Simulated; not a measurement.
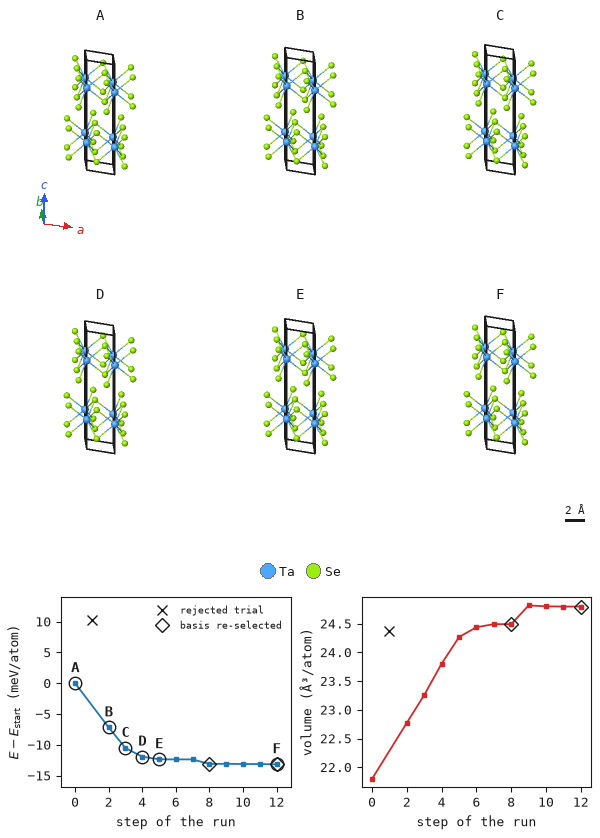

Frames of a relaxation of a crystal of TaSe2 (built on the TaSe2-type type), marked on the history of the run. The picture is a ball-and-stick view of the cell of the calculation, seen from a free direction.

All numbers below come from an electronic-structure code, DFT PBE, scalar-relativistic, plane waves, PAW. Settings: plane-wave cutoff 420 eV; k-point mesh 10 × 10 × 4; occupations gaussian; smearing width 0.05 eV; collinear spin; cell and atoms relaxed; force threshold 0.01 eV/Å; at most 60 steps.

What happens along the run?

After 9 accepted moves (12 points after the start) the energy has fallen by 13.2 meV per atom. The largest force component goes from 0.054 to 0.00027 eV/Å. Pressure: 1.82 GPa at the start and 0.00 GPa at the end. The line search rejected the trial step at point 1 of the run. The SCF was repeated twice at an unchanged geometry on a basis and grid sized afresh for the cell, which shifted the energy by 0.8 meV per atom at most. The largest moves relative to the cell, 0.21 Å, are those of Se atoms. Ta stays in place. Cell: a = b 3.441 → 3.471 Å (+0.9 %), c 12.752 → 14.260 Å (+11.8 %). Volume +13.8 %. Among the contacts that change: Se–Ta 2.604 → 2.613 Å. The space group stays P6_3/mmc (No. 194). The program noted that the starting moments weren't kept. The run may lie on a higher electronic state than the lowest, so the end point isn't shown to be the ground-state structure. Cost: 4.6 min on 4 threads of Intel(R) Xeon(R) Platinum 8259CL CPU @ 2.50GHz (Skylake/Cascade Lake) (shared host), peak memory 0.95 GiB. From step 0 to 2: Se atoms move most (0.04 Å), volume +4.5 %, energy −7.2 meV per atom. From step 2 to 3: Se atoms move most (0.05 Å), volume +2.1 %, energy −3.3 meV per atom. From step 3 to 4: Se atoms move most (0.04 Å), volume +2.3 %, energy −1.4 meV per atom. From step 4 to 5: Se atoms move most (0.03 Å), volume +1.9 %, energy −0.4 meV per atom. From step 5 to 12: Se atoms move most (0.04 Å), volume +2.2 %, energy −0.8 meV per atom.

| step | E − E(0), meV/atom | largest force component, eV/Å | pressure, GPa | volume, Å³/atom | note |
| --- | --- | --- | --- | --- | --- |
| 0 | 0.00 | 0.0538 | 1.82 | 21.799 |  |
| 1 | 10.29 | 0.5559 | -0.38 | 24.365 | rejected |
| 2 | -7.18 | 0.1374 | -0.34 | 22.775 |  |
| 3 | -10.52 | 0.0009 | 0.17 | 23.260 |  |
| 4 | -11.92 | 0.0460 | 0.32 | 23.805 |  |
| 5 | -12.34 | 0.0013 | 0.02 | 24.267 |  |
| 6 | -12.36 | 0.0033 | 0.02 | 24.439 |  |
| 7 | -12.36 | 0.0011 | 0.00 | 24.492 |  |
| 8 | -13.11 | 0.0018 | 0.02 | 24.492 | same geometry, new basis |
| 9 | -13.07 | 0.0216 | -0.04 | 24.818 |  |
| 10 | -13.11 | 0.0001 | 0.03 | 24.802 |  |
| 11 | -13.11 | 0.0002 | 0.00 | 24.798 |  |
| 12 | -13.16 | 0.0003 | 0.00 | 24.798 | same geometry, new basis |

Limits of the set-up: layers or molecules are held without a dispersion correction, so their spacing is unreliable.
